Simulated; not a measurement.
**A point defect in SiO2: densities and their changes**

Supercell: a = 9.50 Å, b = 9.50 Å, c = 10.06 Å, α = 118.17°, β = 118.17°, γ = 90.00°.

Computed with an electronic-structure code, DFT PBE, scalar-relativistic, plane waves, PAW.

Core electrons are frozen (PAW), so the maps are meaningful between the atoms, not at the nuclei.

## 1. The defect

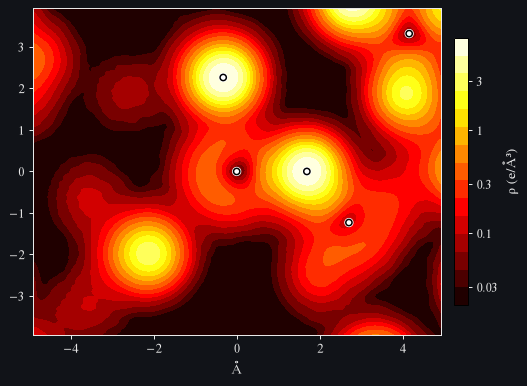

A point defect in SiO2, in a 48-site supercell (relaxed): valence pseudo-density, on a plane through the defect site (centre) and two of its neighbours; periodic copies of the defect may show near the edges. Circles mark nuclei.

Host space group I-42d; k mesh 2×2×2, Gaussian smearing of 0.05 eV; spin-polarised. The whole host distorts in the relaxation (its database cell isn't a minimum at this level), so more than the defect changes. Periodic copies of the defect are only 9.5 Å apart, so its states may overlap. The defect started at one place with small seeded moments; other sites and spin states weren't tried.

> Which defect is it: an oxygen vacancy, interstitial Si or interstitial H?

Interstitial Si: the cell holds an extra atom off the host sites. Counted by group (filled d shells left out), the cell holds 4 valence electrons more than the perfect one, and no moment.

## 2. States near the Fermi level

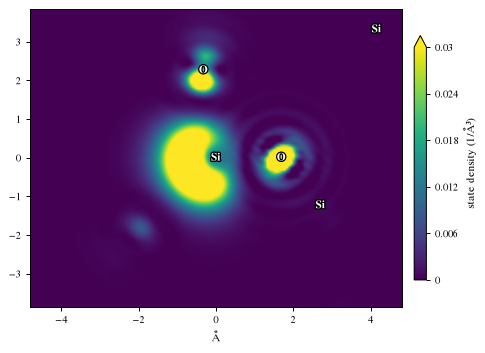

*Interstitial Si in SiO2 (48-site supercell, relaxed). Density of the Kohn–Sham states between −1.28 and −1.19 eV from the Fermi level (set midway between the highest filled and lowest empty level), scaled to one electron: a map on a plane through the defect site (centre) and two of its neighbours; periodic copies of the defect may show near the edges.*

> Is this a localised defect state, and where does it sit?

The summed density of these states is localised: about 95 % of it stands above the even share that like atoms far from the site hold, and about 70 % lies on the four atoms within 2.4 Å of the site, out of 49. The largest shares are on the Si atom at the site (45 %), one O atom 1.7 Å from the site (10 %), one Si atom 2.4 Å from the site (10 %) and one O atom 3.1 Å from the site (under 10 %).
- Shares are sums over atomic cells sized by the Bader volumes.
- Projected on a minimal set of atomic orbitals, a measure other than the cells, its character is Si 3p (50 %), O 2p (25 %) and Si 3s (20 %).
- The window holds 2 spin-orbitals, filled.
- The perfect supercell's gap on this k mesh is 6.0 eV (semilocal functionals narrow gaps, and a coarse mesh can miss the band edges).

## 3. Another window

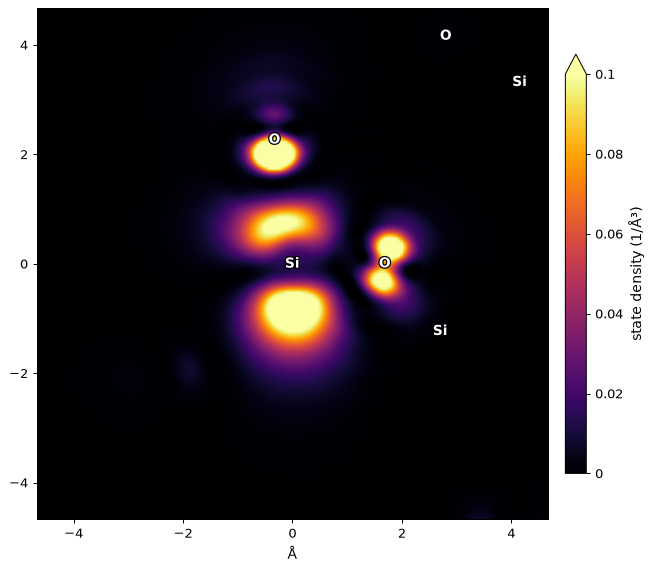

Interstitial Si in SiO2 (48-site supercell, relaxed). Density of the Kohn–Sham states between +1.19 and +1.37 eV from the Fermi level (set midway between the highest filled and lowest empty level), scaled to one electron: a map on a plane through the defect site (centre) and two of its neighbours; periodic copies of the defect may show near the edges.

> Is this a localised defect state, and where does it sit?

The summed density of these states is localised: about 85 % of it stands above the even share that like atoms far from the site hold, and about 70 % lies on the four atoms within 2.4 Å of the site, out of 49. The largest shares are on the Si atom at the site (45 %), one O atom 2.3 Å from the site (10 %) and one O atom 1.7 Å from the site (10 %).
- Shares are sums over atomic cells sized by the Bader volumes.
- Projected on a minimal set of atomic orbitals, a measure other than the cells, its character is Si 3p (75 %) and O 2p (15 %).
- The window holds 2 spin-orbitals, empty.
- The perfect supercell's gap on this k mesh is 6.0 eV (semilocal functionals narrow gaps, and a coarse mesh can miss the band edges).

## 4. Changing the charge

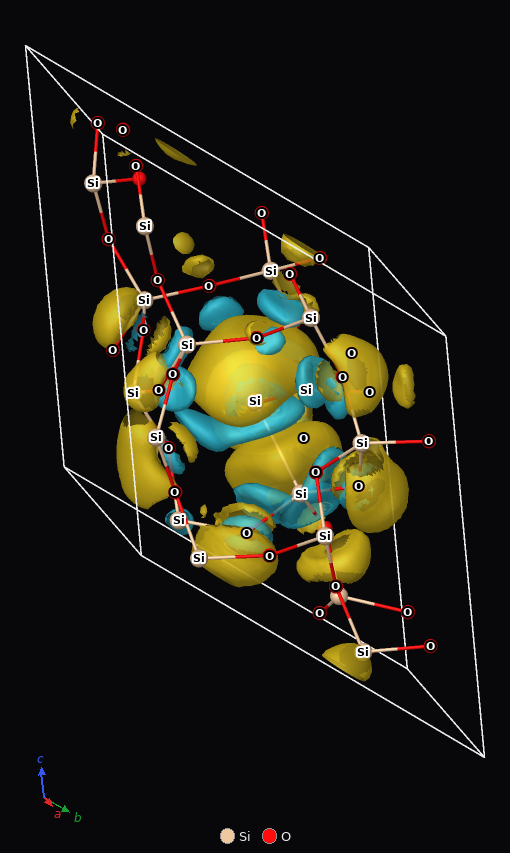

*Interstitial Si in SiO2 (48-site supercell, charge +1 at the neutral defect's positions). Change of density from the neutral defect, for each electron removed, positive where density is lost: yellow surfaces at +0.006 and cyan ones at −0.006 1/Å³, in the supercell (defect at the centre) seen slightly off an axis (the regions close to the nuclei are left out). Cores are masked to 0.8 Å (Si) and 0.6 Å (O).*

Host space group I-42d; k mesh 2×2×2, Gaussian smearing of 0.05 eV; spin-polarised; the charge is compensated by a uniform background, with no correction for the cell's size. The whole host distorts in the relaxation (its database cell isn't a minimum at this level), so more than the defect changes. The Si atom has relaxed 0.9 Å away from where it was put; distances are from its end position. Periodic copies of the defect are only 9.5 Å apart, so its states may overlap. The defect started at one place with small seeded moments; other sites and spin states weren't tried.

> Where does the charge come from or go?

The map is the change of the whole density, so it holds the host's screening as well as the carrier: about 55 % of it stands above the even share that like atoms far from the site hold, and about 45 % lies on the four atoms within 2.4 Å of the site, out of 49. The largest shares are on the Si atom at the site (25 %), one O atom 1.7 Å from the site (10 %), one Si atom 2.4 Å from the site (under 10 %) and one O atom 3.1 Å from the site (under 10 %).
- Shares are sums over atomic cells sized by the Bader volumes.
- The moment goes from 0.0 to 1.0 μB.
- The moment changes by about one μB, so the electron removed is of one spin; this alone doesn't say whether it belongs to the defect or to a host band.

Cost: 5 timed runs behind this (inputs of 48 to 49 atoms) needed 6.9 s to 17 min of wall time each (median 3.6 min), on 4 threads of Arm Neoverse V1. Launch command: `dft run input.yaml --threads 4 --pin off --max-ram 10240MiB --backend cpu --events-out ev --progress --plain --runs-dir out`. The machines were shared, and the program was a development build.
